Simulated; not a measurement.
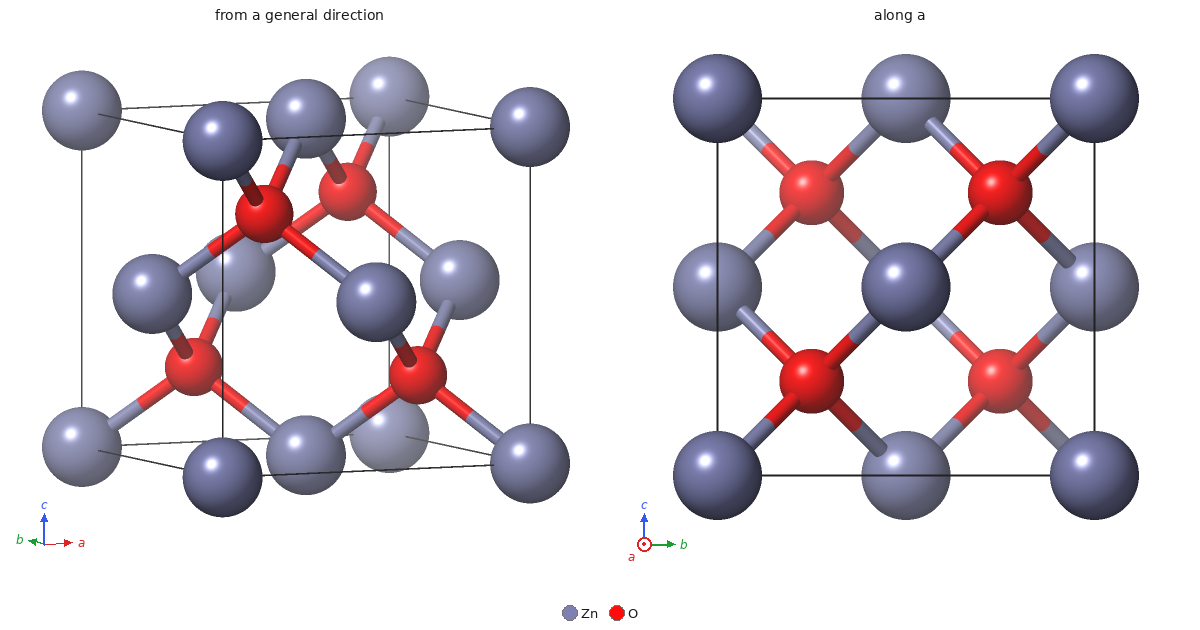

Figure: ball-and-stick view from a general direction and along the a axis. The wireframe shows the conventional unit cell.

Lattice: a = 4.549 Å, b = 4.549 Å, c = 4.549 Å, α = 90.00°, β = 90.00°, γ = 90.00°.

Treated as bonds: O–Zn up to 2.44 Å (cut-off distances).

**Count the atoms and give the formula.**

ZnO. The cell holds 4 Zn, 4 O, counting shared atoms by their share.

**What are the crystal system and the lattice centring?**

Face-centred cubic.

**Which space group does it belong to?**

F-43m (No. 216), with Zn on 4a and O on 4d.

**What does the coordination shell of O look like?**

Four Zn in a tetrahedral arrangement at about 2.0 Å.

**How do the bonded atoms link up through the crystal?**

The bonds build a three-dimensional framework.

The structure comes from a structure as deposited in the Crystallography Open Database. Earlier steps of the study may have refined or changed the cell and positions. It was run through an electronic-structure code as a DFT input.

Run time: the PBEsol single point behind this (4 atoms in its input) needed 7 s of wall time on 2 threads of Arm Neoverse V1, with a peak memory of 0.4 GiB. The host was shared with other jobs. The program was a development build.
